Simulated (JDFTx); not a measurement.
Geometry relaxation, with input and output: AgBr (part 1 of 2)

System: AgBr (Fm-3m, 2 atoms in the cell).
Method: Kohn-Sham DFT of a periodic cell, PBE with D3(BJ), PseudoDojo-SR-PBE-0.5-standard, no spin polarisation (JDFTx 1.7.0 (patched build)).

The structure derives from an entry of the Crystallography Open Database.

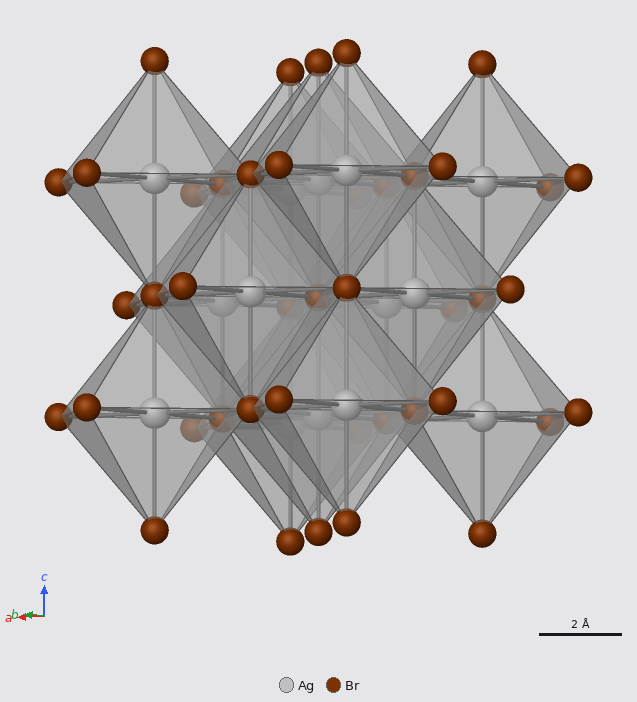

Figure 1. The input geometry (polyhedral view of the cell 4 times as large as that of the calculation, set on its symmetry axes, seen at an oblique angle; polyhedra are completed across the faces of the cell).

**Input file**
```
lattice \
    0.0000000000     5.4237974366     5.4237974366 \
    5.4237974366     0.0000000000     5.4237974366 \
    5.4237974366     5.4237974366     0.0000000000
coords-type Lattice
ion Ag     0.0000000000     0.0000000000     0.0000000000 1
ion Br     0.5000000000     0.5000000000     0.5000000000 1

ion-species pseudo/Ag.upf
ion-species pseudo/Br.upf
elec-cutoff 41 328
elec-ex-corr gga-PBE
van-der-waals D3BJ
kpoint-folding 8 8 8
elec-smearing Fermi 0.0018374661
elec-n-bands 19
electronic-SCF nIterations 100 energyDiffThreshold 1e-09
electronic-minimize nIterations 30 energyDiffThreshold 1e-7
forces-output-coords Cartesian
lattice-minimize nIterations 40 energyDiffThreshold 1e-6

dump-name run.$VAR
dump End Ecomponents EigStats BandEigs Kpoints Forces Stress
```

Launch command:
```bash
jdftx -c 1 -i AgBr.in -o AgBr.out
```

**Output**
```
*************** JDFTx 1.7.0 (patched build) ***************

Input parsed successfully to the following command list (including defaults):
[... the input with its defaults ...]

---------- Setting up symmetries ----------

Found 48 point-group symmetries of the bravais lattice
Found 48 space-group symmetries with basis
Applied RMS atom displacement 0 bohrs to make symmetries exact.

---------- Initializing the Grid ----------
R =
[            0       5.4238       5.4238  ]
[       5.4238            0       5.4238  ]
[       5.4238       5.4238            0  ]
unit cell volume = 319.11
G =
[  -0.579224   0.579224   0.579224  ]
[   0.579224  -0.579224   0.579224  ]
[   0.579224   0.579224  -0.579224  ]
Minimum fftbox size, Smin = [  64  64  64  ]
Chosen fftbox size, S = [  64  64  64  ]

---------- Initializing tighter grid for wavefunction operations ----------
R =
[            0       5.4238       5.4238  ]
[       5.4238            0       5.4238  ]
[       5.4238       5.4238            0  ]
unit cell volume = 319.11
G =
[  -0.579224   0.579224   0.579224  ]
[   0.579224  -0.579224   0.579224  ]
[   0.579224   0.579224  -0.579224  ]
Minimum fftbox size, Smin = [  48  48  48  ]
Chosen fftbox size, S = [  48  48  48  ]

---------- Exchange Correlation functional ----------
Initalized PBE GGA exchange.
Initalized PBE GGA correlation.

---------- Setting up pseudopotentials ----------
Width of ionic core gaussian charges (only for fluid interactions / plotting) set to 0

Reading pseudopotential file 'pseudo/Ag.upf':
  'Ag' pseudopotential, 'PBE' functional
  Generated using ONCVPSP code by D. R. Hamann
  19 valence electrons, 4 orbitals, 6 projectors, 1001 radial grid points, with lMax = 2
    4S    l: 0   occupation:  2.0   eigenvalue: -3.493089
    4P    l: 1   occupation:  6.0   eigenvalue: -2.152308
    4D    l: 2   occupation: 10.0   eigenvalue: -0.273545
    5S    l: 0   occupation:  1.0   eigenvalue: -0.161880
  Core radius for overlap checks: 1.53 bohrs.

Reading pseudopotential file 'pseudo/Br.upf':
  'Br' pseudopotential, 'PBE' functional
  Generated using ONCVPSP code by D. R. Hamann
  7 valence electrons, 2 orbitals, 6 projectors, 1001 radial grid points, with lMax = 2
    4S    l: 0   occupation:  2.0   eigenvalue: -0.739928
    4P    l: 1   occupation:  5.0   eigenvalue: -0.288839
  Core radius for overlap checks: 1.88 bohrs.

Initialized 2 species with 2 total atoms.

Folded 1 k-points by 8x8x8 to 512 k-points.

---------- Setting up k-points, bands, fillings ----------
Reduced to 29 k-points under symmetry.
Computing the number of bands and number of electrons
Calculating initial fillings.
nElectrons:  26.000000   nBands: 19   nStates: 29

----- Setting up reduced wavefunction bases (one per k-point) -----
average nbasis = 4001.182 , ideal nbasis = 4001.383

Initializing DFT-D3(BJ) calculator:
	Parameters set for gga-PBE functional
	s6:  1.000  s8:  0.787
	a1:  0.429  a2:  4.441
	Per-atom parameters loaded for:
	Ag:  sqrtQ[a0]:  5.443  Rcov[a0]:  2.173  CN: [ 0.00 0.97 ]
	Br:  sqrtQ[a0]:  4.591  Rcov[a0]:  2.154  CN: [ 0.00 1.00 ]

---------- Setting up ewald sum ----------
Optimum gaussian width for ewald sums = 2.463395 bohr.
Real space sum over 1331 unit cells with max indices [  5  5  5  ]
Reciprocal space sum over 2197 terms with max indices [  6  6  6  ]

Computing DFT-D3 correction:
# coordination-number Ag 4.684
# coordination-number Br 4.660
# diagonal-C6 Ag 268.61
# diagonal-C6 Br 169.24
EvdW_6 =   -0.015542
EvdW_8 =   -0.011330

---------- Allocating electronic variables ----------
Initializing wave functions:  linear combination of atomic orbitals
Note: number of bands (19) exceeds available atomic orbitals (14)
Ag pseudo-atom occupations:   s ( 2 1 )  p ( 6 )  d ( 10 )
Br pseudo-atom occupations:   s ( 2 )  p ( 5 )
	FillingsUpdate:  mu: +0.334847087  nElectrons: 26.000000
LCAOMinimize: Iter:   0  F: -160.9542678192237872  |grad|_K:  1.326e-03  alpha:  1.000e+00
	FillingsUpdate:  mu: +0.331351516  nElectrons: 26.000000
LCAOMinimize: Iter:   1  F: -160.9597218022727532  |grad|_K:  8.520e-05  alpha:  5.678e-01  linmin: -7.922e-02  cgtest:  1.731e-01
LCAOMinimize: Encountered beta<0, resetting CG.
	FillingsUpdate:  mu: +0.330634215  nElectrons: 26.000000
LCAOMinimize: Iter:   2  F: -160.9597499206528539  |grad|_K:  2.595e-06  alpha:  7.415e-01  linmin:  6.287e-02  cgtest: -1.928e-01
	FillingsUpdate:  mu: +0.330638779  nElectrons: 26.000000
LCAOMinimize: Iter:   3  F: -160.9597499517860228  |grad|_K:  6.907e-07  alpha:  9.249e-01  linmin: -1.585e-04  cgtest:  1.640e-01
	FillingsUpdate:  mu: +0.330643075  nElectrons: 26.000000
LCAOMinimize: Iter:   4  F: -160.9597499534336862  |grad|_K:  7.747e-08  alpha:  6.595e-01  linmin:  2.584e-03  cgtest: -8.039e-03
LCAOMinimize: Converged (|Delta F|<1.000000e-06 for 2 iters).

--------- Lattice Minimization ---------

Computing DFT-D3 correction:
# coordination-number Ag 4.684
# coordination-number Br 4.660
# diagonal-C6 Ag 268.61
# diagonal-C6 Br 169.24
EvdW_6 =   -0.015542
EvdW_8 =   -0.011330

-------- Electronic minimization -----------
Will mix electronic density at each iteration.
	FillingsUpdate:  mu: +0.330643075  nElectrons: 26.000000
	FillingsUpdate:  mu: +0.324851402  nElectrons: 26.000000
SCF: Cycle:  0   F: -160.990401956290754   dF: -3.065e-02   |Residual|: 4.707e-02   |deigs|: 1.218e-01
	FillingsUpdate:  mu: +0.320051021  nElectrons: 26.000000
SCF: Cycle:  1   F: -160.992762298150893   dF: -2.360e-03   |Residual|: 1.691e-02   |deigs|: 8.005e-03
	FillingsUpdate:  mu: +0.317907626  nElectrons: 26.000000
SCF: Cycle:  2   F: -160.993079907865251   dF: -3.176e-04   |Residual|: 3.996e-03   |deigs|: 2.493e-03
	FillingsUpdate:  mu: +0.318108332  nElectrons: 26.000000
SCF: Cycle:  3   F: -160.993082909422611   dF: -3.002e-06   |Residual|: 1.207e-03   |deigs|: 5.443e-04
	FillingsUpdate:  mu: +0.317905730  nElectrons: 26.000000
SCF: Cycle:  4   F: -160.993083578837428   dF: -6.694e-07   |Residual|: 5.947e-04   |deigs|: 3.804e-04
	FillingsUpdate:  mu: +0.318018643  nElectrons: 26.000000
SCF: Cycle:  5   F: -160.993083964643489   dF: -3.858e-07   |Residual|: 1.248e-04   |deigs|: 1.828e-04
	FillingsUpdate:  mu: +0.318021406  nElectrons: 26.000000
SCF: Cycle:  6   F: -160.993083992773990   dF: -2.813e-08   |Residual|: 7.801e-05   |deigs|: 8.574e-05
	FillingsUpdate:  mu: +0.318015121  nElectrons: 26.000000
SCF: Cycle:  7   F: -160.993084001606718   dF: -8.833e-09   |Residual|: 1.390e-05   |deigs|: 7.937e-05
	FillingsUpdate:  mu: +0.318014680  nElectrons: 26.000000
SCF: Cycle:  8   F: -160.993084003157918   dF: -1.551e-09   |Residual|: 1.858e-05   |deigs|: 7.201e-05
	FillingsUpdate:  mu: +0.318017309  nElectrons: 26.000000
SCF: Cycle:  9   F: -160.993084003981096   dF: -8.232e-10   |Residual|: 4.539e-06   |deigs|: 8.640e-05
	FillingsUpdate:  mu: +0.318016975  nElectrons: 26.000000
SCF: Cycle: 10   F: -160.993084004128292   dF: -1.472e-10   |Residual|: 1.543e-06   |deigs|: 7.504e-05
SCF: Converged (|Delta E|<1.000000e-09 for 2 iters).

Setting wave functions to eigenvectors of Hamiltonian

Computing DFT-D3 correction:
# coordination-number Ag 4.684
# coordination-number Br 4.660
# diagonal-C6 Ag 268.61
# diagonal-C6 Br 169.24
EvdW_6 =   -0.015542
EvdW_8 =   -0.011330
# Lattice vectors:
R =
[            0       5.4238       5.4238  ]
[       5.4238            0       5.4238  ]
[       5.4238       5.4238            0  ]
unit cell volume = 319.11

# Strain tensor in Cartesian coordinates:
[            0            0            0  ]
[            0            0            0  ]
[            0            0            0  ]

# Stress tensor in Cartesian coordinates [Eh/a0^3]:
[  1.09254e-05            0            0  ]
[            0  1.09254e-05            0  ]
[            0            0  1.09254e-05  ]

# Ionic positions in lattice coordinates:
ion Ag   0.000000000000000   0.000000000000000   0.000000000000000 1
ion Br   0.500000000000000   0.500000000000000   0.500000000000000 1

# Forces in Cartesian coordinates:
force Ag   0.000000000000000   0.000000000000000  -0.000000000000000 1
force Br  -0.000000000000000  -0.000000000000000   0.000000000000000 1

# Energy components:
   Eewald =     -100.0066108256145725
       EH =       52.2118059382265400
     Eloc =     -152.4747334909273491
      Enl =        0.1661092281855855
     EvdW =       -0.0268722981163072
      Exc =      -28.3707354012268063
 Exc_core =        9.8087108266552328
       KE =       57.6992426266707454
-------------------------------------
     Etot =     -160.9930833961469148
       TS =        0.0000006079813837
-------------------------------------
        F =     -160.9930840041282920

LatticeMinimize: Iter:   0  F: -160.993084004128292  |grad|_K:  8.837e-04

#--- Lowdin population analysis ---
# oxidation-state Ag +0.513
# oxidation-state Br -0.429

Computing DFT-D3 correction:
# coordination-number Ag 4.685
# coordination-number Br 4.662
# diagonal-C6 Ag 268.61
# diagonal-C6 Br 169.24
EvdW_6 =   -0.015546
EvdW_8 =   -0.011333

-------- Electronic minimization -----------
Will mix electronic density at each iteration.
	FillingsUpdate:  mu: +0.318016975  nElectrons: 26.000000
	FillingsUpdate:  mu: +0.318159686  nElectrons: 26.000000
SCF: Cycle:  0   F: -160.993084773194369   dF: -4.680e-09   |Residual|: 3.484e-05   |deigs|: 6.011e-05
	FillingsUpdate:  mu: +0.318156745  nElectrons: 26.000000
SCF: Cycle:  1   F: -160.993084775688061   dF: -2.494e-09   |Residual|: 1.398e-05   |deigs|: 7.295e-05
	FillingsUpdate:  mu: +0.318154551  nElectrons: 26.000000
SCF: Cycle:  2   F: -160.993084776053962   dF: -3.659e-10   |Residual|: 1.051e-05   |deigs|: 7.188e-05
	FillingsUpdate:  mu: +0.318155303  nElectrons: 26.000000
SCF: Cycle:  3   F: -160.993084776150368   dF: -9.641e-11   |Residual|: 3.080e-06   |deigs|: 6.651e-05
SCF: Converged (|Delta E|<1.000000e-09 for 2 iters).

Setting wave functions to eigenvectors of Hamiltonian

Computing DFT-D3 correction:
# coordination-number Ag 4.685
# coordination-number Br 4.662
# diagonal-C6 Ag 268.61
# diagonal-C6 Br 169.24
EvdW_6 =   -0.015546
EvdW_8 =   -0.011333
LatticeMinimize: 	Wolfe criterion not satisfied: alpha: 1  (E-E0)/|gdotd0|: -0.988657  gdotd/gdotd0: 0.965993 (taking cubic step)

Computing DFT-D3 correction:
# coordination-number Ag 4.689
# coordination-number Br 4.665
# diagonal-C6 Ag 268.61
# diagonal-C6 Br 169.24
EvdW_6 =   -0.015553
EvdW_8 =   -0.011338

-------- Electronic minimization -----------
Will mix electronic density at each iteration.
	FillingsUpdate:  mu: +0.318155303  nElectrons: 26.000000
	FillingsUpdate:  mu: +0.318441218  nElectrons: 26.000000
SCF: Cycle:  0   F: -160.993086228448902   dF: -1.605e-08   |Residual|: 9.016e-05   |deigs|: 5.909e-05
	FillingsUpdate:  mu: +0.318433376  nElectrons: 26.000000
SCF: Cycle:  1   F: -160.993086241717407   dF: -1.327e-08   |Residual|: 1.992e-05   |deigs|: 7.926e-05
	FillingsUpdate:  mu: +0.318430869  nElectrons: 26.000000
SCF: Cycle:  2   F: -160.993086242909925   dF: -1.193e-09   |Residual|: 1.508e-05   |deigs|: 6.498e-05
	FillingsUpdate:  mu: +0.318432564  nElectrons: 26.000000
SCF: Cycle:  3   F: -160.993086242883635   dF: +2.629e-11   |Residual|: 1.046e-05   |deigs|: 5.121e-05
	FillingsUpdate:  mu: +0.318431673  nElectrons: 26.000000
SCF: Cycle:  4   F: -160.993086243018638   dF: -1.350e-10   |Residual|: 5.295e-06   |deigs|: 5.242e-05
	FillingsUpdate:  mu: +0.318430996  nElectrons: 26.000000
SCF: Cycle:  5   F: -160.993086243037453   dF: -1.882e-11   |Residual|: 4.001e-06   |deigs|: 3.969e-05
SCF: Converged (|Delta E|<1.000000e-09 for 2 iters).

Setting wave functions to eigenvectors of Hamiltonian

Computing DFT-D3 correction:
# coordination-number Ag 4.689
# coordination-number Br 4.665
# diagonal-C6 Ag 268.61
# diagonal-C6 Br 169.24
EvdW_6 =   -0.015553
EvdW_8 =   -0.011338
LatticeMinimize: 	Wolfe criterion not satisfied: alpha: 3  (E-E0)/|gdotd0|: -2.86716  gdotd/gdotd0: 0.916296 (taking cubic step)

Computing DFT-D3 correction:
# coordination-number Ag 4.696
# coordination-number Br 4.672
# diagonal-C6 Ag 268.61
# diagonal-C6 Br 169.24
EvdW_6 =   -0.015567
EvdW_8 =   -0.011348

-------- Electronic minimization -----------
Will mix electronic density at each iteration.
	FillingsUpdate:  mu: +0.318430996  nElectrons: 26.000000
	FillingsUpdate:  mu: +0.319004585  nElectrons: 26.000000
SCF: Cycle:  0   F: -160.993088804973780   dF: -5.882e-08   |Residual|: 1.953e-04   |deigs|: 4.069e-05
	FillingsUpdate:  mu: +0.318987569  nElectrons: 26.000000
SCF: Cycle:  1   F: -160.993088865296613   dF: -6.032e-08   |Residual|: 3.339e-05   |deigs|: 7.284e-05
	FillingsUpdate:  mu: +0.318983811  nElectrons: 26.000000
SCF: Cycle:  2   F: -160.993088869317120   dF: -4.021e-09   |Residual|: 2.689e-05   |deigs|: 3.465e-05
	FillingsUpdate:  mu: +0.318986855  nElectrons: 26.000000
SCF: Cycle:  3   F: -160.993088868963184   dF: +3.539e-10   |Residual|: 2.821e-05   |deigs|: 2.922e-05
	FillingsUpdate:  mu: +0.318984667  nElectrons: 26.000000
SCF: Cycle:  4   F: -160.993088869717866   dF: -7.547e-10   |Residual|: 4.787e-06   |deigs|: 3.093e-05
	FillingsUpdate:  mu: +0.318984355  nElectrons: 26.000000
SCF: Cycle:  5   F: -160.993088869753535   dF: -3.567e-11   |Residual|: 1.061e-06   |deigs|: 2.667e-05
SCF: Converged (|Delta E|<1.000000e-09 for 2 iters).

Setting wave functions to eigenvectors of Hamiltonian

Computing DFT-D3 correction:
# coordination-number Ag 4.696
# coordination-number Br 4.672
# diagonal-C6 Ag 268.61
# diagonal-C6 Br 169.24
EvdW_6 =   -0.015567
EvdW_8 =   -0.011348
# Lattice vectors:
R =
[            0      5.42096      5.42096  ]
[      5.42096            0      5.42096  ]
[      5.42096      5.42096            0  ]
unit cell volume = 318.61

# Strain tensor in Cartesian coordinates:
[ -0.000522538            0            0  ]
[            0 -0.000522538            0  ]
[            0            0 -0.000522538  ]

# Stress tensor in Cartesian coordinates [Eh/a0^3]:
[   8.4251e-06            0            0  ]
[            0   8.4251e-06            0  ]
[            0            0   8.4251e-06  ]

# Ionic positions in lattice coordinates:
ion Ag   0.000000000000000   0.000000000000000   0.000000000000000 1
ion Br   0.500000000000000   0.500000000000000   0.500000000000000 1

# Forces in Cartesian coordinates:
force Ag  -0.000000000000000   0.000000000000000  -0.000000000000000 1
force Br   0.000000000000000  -0.000000000000000  -0.000000000000000 1
```
